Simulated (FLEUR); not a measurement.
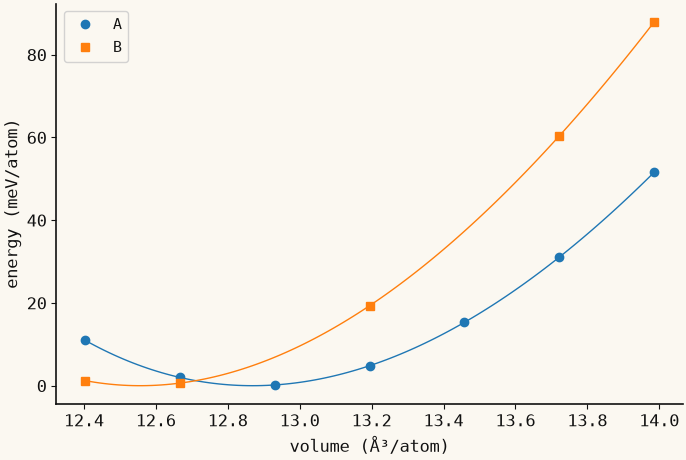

The figure compares two calculations of the energy against volume, each curve from its own zero. The first is for Ti₂C, space group R-3m (No. 166).

The cell holds 3 atoms.

Computed with FLEUR MaX-R8.1 (later development tree): all-electron LAPW DFT, no spin polarisation; energies at scaled volumes of the given cell, shape and fractions fixed, counted from the fit's minimum, third-order Birch-Murnaghan fit. Level: LDA.

k mesh 10×10×10; occupations Fermi–Dirac; smearing width 0.05 eV; potentials all electron; program settings basis FLAPW, kmax 4.83 1/bohr.

In the second, the level changes from LDA to PBEsol.

Q: Which of A and B is the second calculation, and what did the change do?

A: A. The equilibrium volume rises from 12.56 to 12.87 Å³/atom (+2.5 %) and the bulk modulus falls from 208 to 196 GPa (−5.8 %).

For both, limits of the calculation: the atomic fractions, and in a volume scan the shape, are frozen while scaling, which makes layered, chain and framework solids too stiff.

V0 and the bulk modulus come from third-order Birch–Murnaghan fits.
